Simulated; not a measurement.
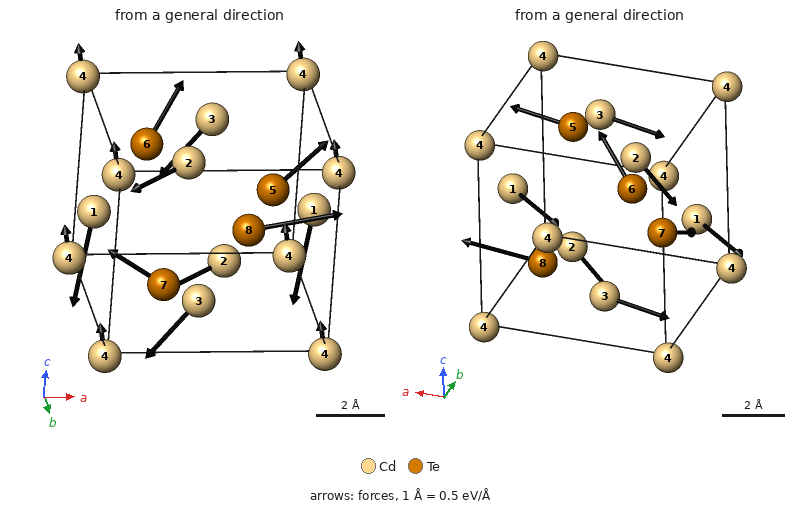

The figure gives a spheres-only picture of the atoms, viewed from two general directions. The lines enclose the simulation cell; boundary atoms appear with their images. The arrows are the computed forces on the atoms.

System: CdTe. Method used: DFT r2SCAN, scalar-relativistic, plane waves, PAW. It ran with a plane-wave cutoff of 500 eV, k-point mesh 4×4×4, Gaussian smearing of 0.05 eV, no spin polarisation.

Question: Is the structure at rest?

Answer: No. The atoms still feel forces of up to about 1.3 eV/Å, far above a usual threshold of 0.01 to 0.03 eV/Å.

Question: On average, how strongly is each element pushed?

Answer: Mean magnitudes: about Cd 0.85 eV/Å, Te 0.95 eV/Å.

Provenance: a structure as deposited in the Crystallography Open Database. The cell was then strained or its atoms displaced on purpose. It was run through an electronic-structure code as a DFT input.

Cost: the r2SCAN single point behind this (8 atoms in its input) took 77 s of wall time on 2 threads of Arm Neoverse V2, with a peak memory of 1.4 GiB. The host was shared, so the time is rough. The program was a development build.
